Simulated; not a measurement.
A series of calculations on ScAl3

### Relaxation

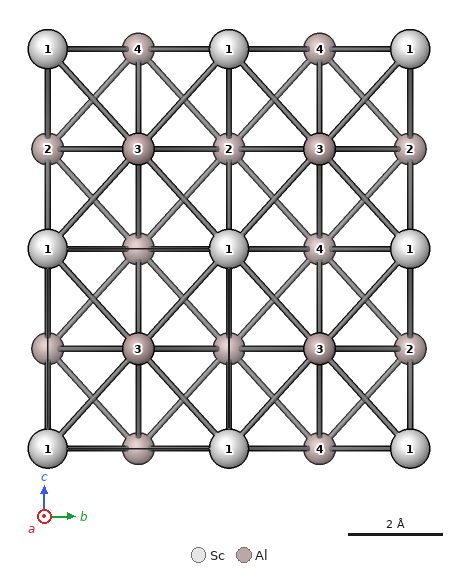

Crystalline ScAl3 (set up in P4/mmm), before the relaxation. Style: ball-and-stick. Shown: the cell of the calculation, repeated 1 × 2 × 2 with one cell outlined, along the a axis.

Case: biaxial strain in the a-b plane of -6.0 %; c and atoms relaxed.

Computed with DFT PBE, scalar-relativistic, plane waves, PAW.

Input
```yaml
crystal:
  lattice:
    - [3.8590107603, 0.0, 0.0]
    - [0.0, 3.8590107603, 0.0]
    - [0.0, 0.0, 4.2531224976]
  atoms:
    - { symbol: Sc, position: [0.0, 0.0, 0.0] }
    - { symbol: Al, position: [0.5, 0.0, 0.5] }
    - { symbol: Al, position: [0.0, 0.5, 0.5] }
    - { symbol: Al, position: [0.5, 0.5, 0.0] }
basis:
  ecutwfc: 420
kpoints:
  mp_grid: { grid: [12, 12, 12] }
hamiltonian:
  xc: pbe
scf:
  occupations: { method: gaussian, width: 0.1 }
output:
  forces: true
  stress: true
  eigenvalues: true
relax:
  adjacent_minimum: "off"
  f_tol: 0.008
  max_steps: 40
  cell: { stress_tol: 0.015, fix: [a, b, gamma] }
```

Command:
```bash
dft run input.yaml --threads 1 --pin off --max-ram 2560MiB --backend cpu --events-out ev --progress --plain --runs-dir out
```

> Where does the relaxation end?

The energy falls by 0.7 meV per atom in 3 accepted moves (4 points after the start). All forces vanish by symmetry, so only the cell relaxes. The pressure goes from 9.95 to 10.88 GPa. At 1 point the geometry stayed and the basis and grid were re-selected for the new cell (energy shift of 0.1 meV per atom at most each time). The atoms keep their places relative to the cell (all moves are under 0.005 Å). The drawn cell changes as follows: a = b unchanged at 3.859 Å, c 4.253 → 4.217 Å (−0.8 %); the volume changes by −0.8 %. Some distances before and after: Al2–Al4 2.871 → 2.858 Å, Sc1–Al2 2.871 → 2.858 Å. The space group stays P4/mmm (No. 123).

The end point in the same view:

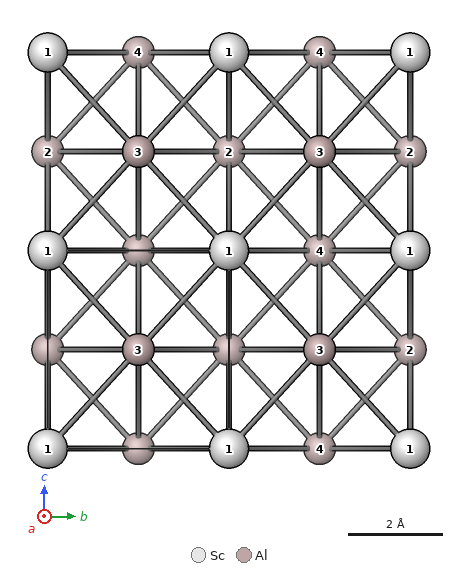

### Relaxation

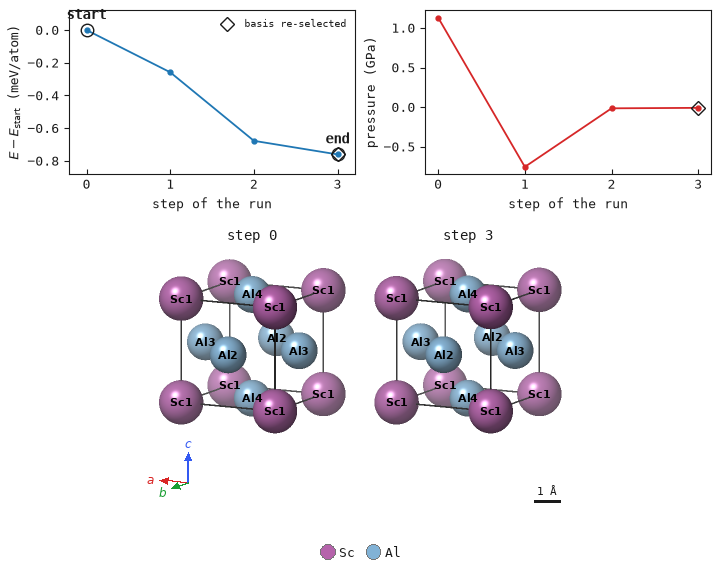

First and last geometry of a relaxation of solid ScAl3 (set up in Pm-3m), with the history of the run. Style: spheres-only. Shown: the cell of the calculation, from a free direction.

Theory: DFT PBE, scalar-relativistic, plane waves, PAW. Set-up: plane-wave cutoff 420 eV; k-point mesh 10 × 10 × 10; occupations gaussian; smearing width 0.1 eV; no spin polarisation; cell and atoms relaxed; force threshold 0.005 eV/Å; at most 80 steps.

Read the history and describe the run.

It converged. The energy falls by 0.8 meV per atom in 2 accepted moves (3 points after the start). All forces vanish by symmetry, so only the cell relaxes. Pressure: 1.13 GPa at the start and −0.01 GPa at the end. At 1 point the geometry stayed and the basis and grid were re-selected for the new cell (energy shift of 0.1 meV per atom at most each time). No atom moves by more than 0.005 Å relative to the cell. Cell: a = b = c 4.088 → 4.105 Å (+0.4 %). Volume +1.3 %. Among the contacts that change: Sc1–Al2 2.891 → 2.903 Å, Al2–Al3 2.891 → 2.903 Å.

### A change

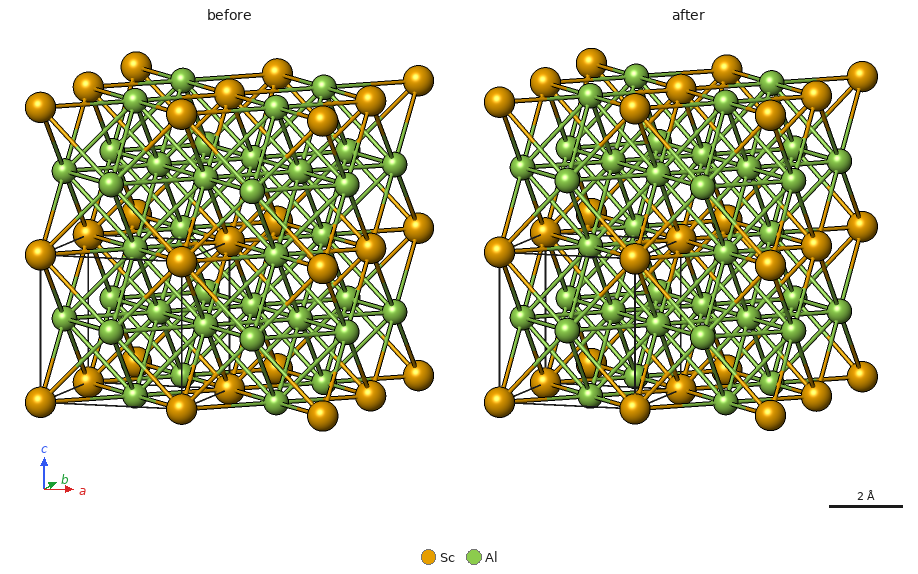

Left: a crystal of ScAl₃ (set up in Pm-3m). Right: the same structure after one change, at the same scale. A ball-and-stick model of the cell of the calculation, repeated 2 × 2 × 2 with one cell outlined, seen slightly off an axis.

These are results of DFT PBE, scalar-relativistic, plane waves, PAW, not measurements. Set-up: plane-wave cutoff 420 eV; k-point mesh 12 × 12 × 12; occupations gaussian; smearing width 0.1 eV; no spin polarisation.

What was changed?

Biaxial strain in the a–b plane, −4.0 %, is applied. The c axis and the atoms are relaxed.

How do the computed properties respond?

The volume changes by −6.2 %, with a = b 4.105 → 3.941 Å (−4.0 %), c 4.105 → 4.178 Å (+1.8 %). The atoms keep their places relative to the cell (all moves are under 0.005 Å). Near-neighbour distances before and after: Al–Sc 2.903 → 2.787 to 2.872 Å, Al–Al 2.903 → 2.787 to 2.872 Å. The space group (tolerance 0.01 Å) goes from Pm-3m (No. 221) to P4/mmm (No. 123). The energy rises by 39.9 meV per atom. The pressure goes from 0.0 to 6.6 GPa. The principal stresses (compression positive) are 0.0 GPa along c and 10.0 GPa across it.

### Series

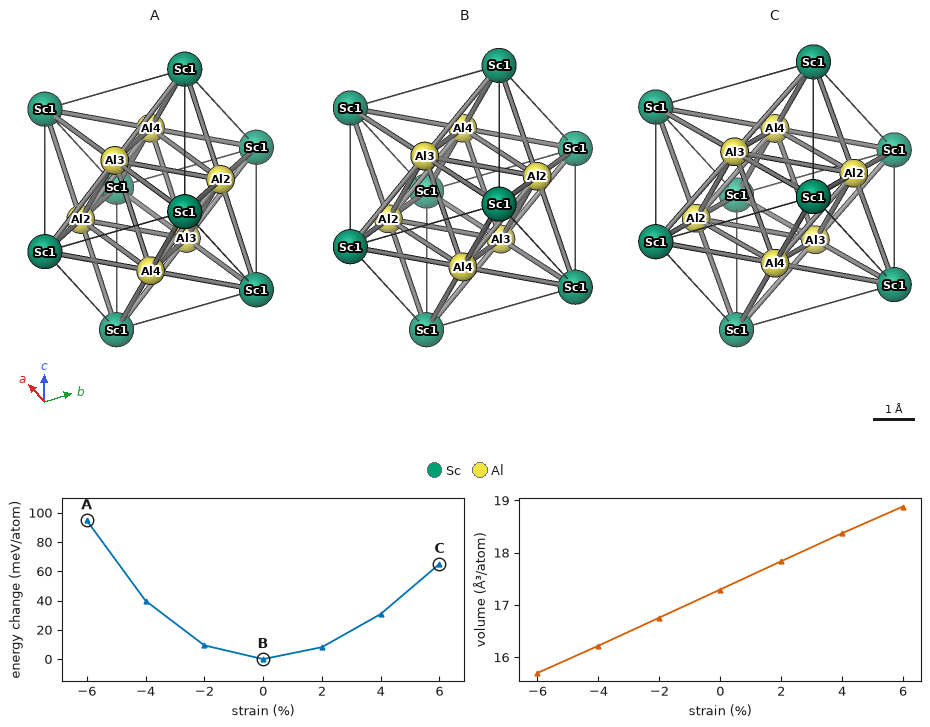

Members of a series of calculations on a crystal of ScAl₃ (set up in Pm-3m), marked on the first curve. The picture is a ball-and-stick view of the cell of the calculation, seen from a free direction.

Method: DFT PBE, scalar-relativistic, plane waves, PAW. Set-up: plane-wave cutoff 420 eV; k-point mesh 12 × 12 × 12; occupations gaussian; smearing width 0.1 eV; no spin polarisation.

> Describe the series.

Biaxial strain in the a–b plane, c and atoms relaxed. A (strain −6.0 %): energy change 94.8 meV/atom, volume 15.70 Å³ per atom. B (strain 0.0 %): energy change 0.0 meV/atom, volume 17.30 Å³ per atom. C (strain 6.0 %): energy change 65.0 meV/atom, volume 18.88 Å³ per atom. The rest compares A with C. The volume changes by +20.3 %, with a = b 3.859 → 4.352 Å (+12.8 %), c 4.217 → 3.989 Å (−5.4 %). Among the bonded contacts that change: Al–Sc 2.729 → 3.077 Å, Al–Al 2.729 → 3.077 Å, Al–Al 2.858 → 2.952 Å.

Wall time of the runs with 4 atoms in the input, where recorded: PBE single point, 4.6 s on one thread of Intel Xeon Platinum 8259CL (Skylake/Cascade Lake); PBE cell relaxation (6 runs), 22 to 26 s each on one thread of Intel Xeon 6975P-C (Granite Rapids). This isn't a like-for-like benchmark. The hosts were shared, and the program was a development build.
